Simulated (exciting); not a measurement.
# Energy of TiB₂ along an even scaling of the cell

System: TiB₂ (P6/mmm, 3 atoms in the cell).
Method: Kohn-Sham DFT of a periodic cell, PBE, all-electron LAPW+lo, shipped species files, no spin polarisation (exciting sodium).

The 7 runs differ only in the geometry, by an even scaling of the cell at fixed fractional positions. The structure derives from an entry of the Crystallography Open Database.

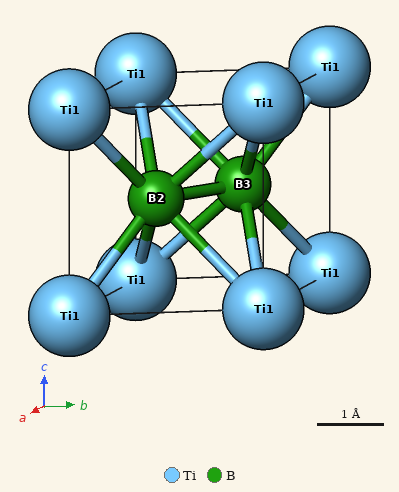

Figure 1. The structure of run 4 (ball-and-stick view of the cell of the calculation, seen slightly off an axis; atoms are numbered from 1 in the order of the input). An atom can appear more than once, as a periodic image.

## Input of run 4
```
<input>
  <title>TiB2</title>
  <structure speciespath="./" tshift="false">
    <crystal scale="1">
      <basevect>5.724358376716 0.000000000000 0.000000000000</basevect>
      <basevect>-2.862179188358 4.957439774520 0.000000000000</basevect>
      <basevect>0.000000000000 0.000000000000 6.100791820742</basevect>
    </crystal>
    <species speciesfile="Ti.xml" rmt="2">
      <atom coord="0.000000000000 0.000000000000 0.000000000000"/>
    </species>
    <species speciesfile="B.xml" rmt="1.45">
      <atom coord="0.666666666700 0.333333333300 0.500000000000"/>
      <atom coord="0.333333333300 0.666666666700 0.500000000000"/>
    </species>
  </structure>
  <groundstate do="fromscratch" ngridk="10 10 8" rgkmax="7" gmaxvr="14" lmaxapw="10" lmaxmat="10" lmaxvr="8" xctype="GGA_PBE" stype="Fermi Dirac" swidth="0.00183747" nempty="16" ValenceRelativity="iora*" epsengy="1e-05" epspot="1e-05" maxscl="60" tforce="true" outputlevel="normal"/>
</input>
```

Command:
```bash
OMP_NUM_THREADS=1 exciting_smp
```

Lattice vectors (Å) and fractional positions of run 4:
```
   3.029200    0.000000    0.000000
  -1.514600    2.623364    0.000000
   0.000000    0.000000    3.228400
Ti  0.000000  0.000000  0.000000
B   0.666667  0.333333  0.500000
B   0.333333  0.666667  0.500000
```

Run 3 has the same physical settings and fractional positions; its lattice vectors (Å) are:
```
   3.008869    0.000000    0.000000
  -1.504435    2.605757    0.000000
   0.000000    0.000000    3.206732
```

## Results, with one run withheld

```csv
run,volume per atom (Å³),"free energy per atom, from the lowest run given (meV)"
1,8.039,28.63
2,8.210,12.65
3,8.381,?
4,8.552,0.00
5,8.723,2.18
6,8.894,9.32
7,9.065,21.01
```

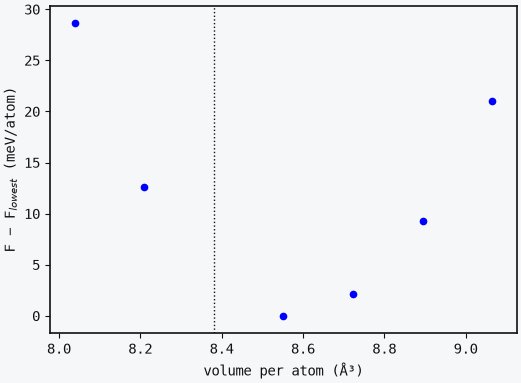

Figure 2. Free energy per atom of the runs given; the dotted line marks run 3.

What should run 3 give?

A cubic polynomial in V^(−2/3) (the Birch–Murnaghan form), fitted to the 6 runs given, misses them by at most 0.01 meV per atom. With x = V^(−2/3) − 0.23883 Å⁻², it reads F = −0.018802 − 6.4323 x + 2.6876e+05 x² − 1.2139e+05 x³ (meV per atom). At run 3 it gives 3.31 meV per atom, and the run itself gives 3.28. The fit has its minimum at 8.567 Å³ per atom, where V d²F/dV² gives 255 GPa. Cell shape and fractional positions are held, so this is the stiffness under even scaling; the relaxed bulk modulus wasn't computed.

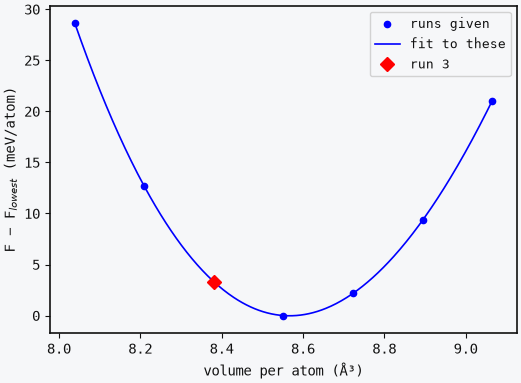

Figure 3. The fit and the withheld run.

## Some lines of the output (run 3)
```
[...]
 Total energy                               :      -903.63401956
 Fermi energy                               :         0.44752759
 DOS at Fermi energy (states/Ha/cell)       :        22.94630257
 Absolute change in total energy   (target) :  0.185426E-04  ( 0.100000E-04)
 Total energy                               :      -903.63401344
 Fermi energy                               :         0.44752763
 DOS at Fermi energy (states/Ha/cell)       :        22.94629329
 Absolute change in total energy   (target) :  0.612005E-05  ( 0.100000E-04)
 Total energy                               :      -903.63401471
 Fermi energy                               :         0.44752762
 DOS at Fermi energy (states/Ha/cell)       :        22.94629524
 Absolute change in total energy   (target) :  0.127154E-05  ( 0.100000E-04)
 Total energy                               :      -903.63401456
 DOS at Fermi energy (states/Ha/cell)       :        22.94629529
```

Wall-clock times with 3 atoms in the input: PBE equation of state (6 runs), 4.1 to 6.5 min each; PBE single point, 6.4 min. They ran on one thread of Arm Neoverse V2. This isn't a like-for-like benchmark. The hosts were shared with other jobs.
